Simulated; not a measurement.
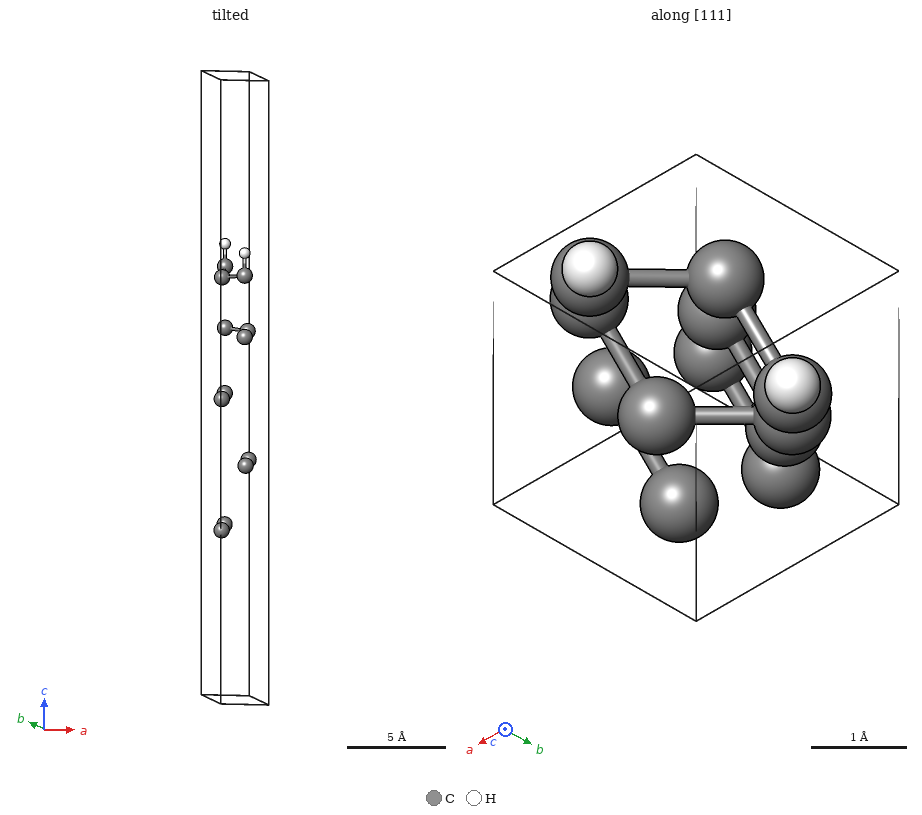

Shown here is a ball-and-stick view of the crystal, taken slightly off an axis and along [111]. The simulation cell is outlined; an atom on or near a face, edge or corner is repeated at each equivalent position.

Write a short crystallographic description.

Composition: HC₁₀. There are 11 atoms in the cell: 1 H, 10 C. Each H atom is coordinated by one C at about 1.2 Å. The coordination, counted out to bonding distance, is C 3 to 4 (mean 3.1). The contacts within bonding distance build C and HC2 layers parallel to (001).

Starting structure: a structure based on an entry of the Materials Project, from which, or from its relaxed cell, a slab was cut and an adsorbate added. The atoms were relaxed in a fixed cell with the program, DFT PBE+D3(BJ), scalar-relativistic, plane waves, PAW, but for four held in place.

Time and hardware: the PBE+D3(BJ) relaxation behind this (11 atoms in its input) took 2 min of wall time on one thread of Intel Xeon 6975P-C (Granite Rapids), with a peak memory of 0.55 GiB. The host was shared, and the program was a development build.
